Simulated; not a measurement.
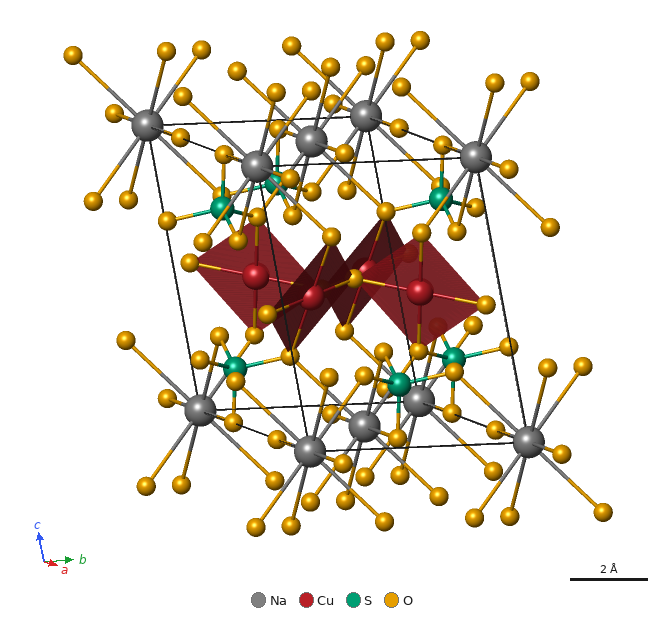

View slightly off an axis, drawn as a polyhedral model. The parallelepiped is the conventional unit cell. Some neighbours outside the box are added. Cell: a = 8.949 Å, b = 6.060 Å, c = 8.237 Å, α = 90.00°, β = 121.60°, γ = 90.00°.

Caption:

Formula: NaCu2S2O10. The structure has C2/m (No. 12) symmetry and a base-centred monoclinic lattice. Atoms per cell: 30 (2 Na, 4 Cu, 4 S, 20 O). Taking every contact within bonding distance, one finds Na 8, Cu 4, S 4 and O 2 to 3 (mean 2.4).

The structure was taken from a structure listed in the Materials Project. Earlier steps of the study may have refined or changed the cell and positions. It was run through an electronic-structure code as a DFT input.

Time and hardware: the run behind this (15 atoms in its input) took 90 s (wall time) on one thread of Arm Neoverse V2, with a peak memory of 0.94 GiB. The host was shared, and the program was a development build.
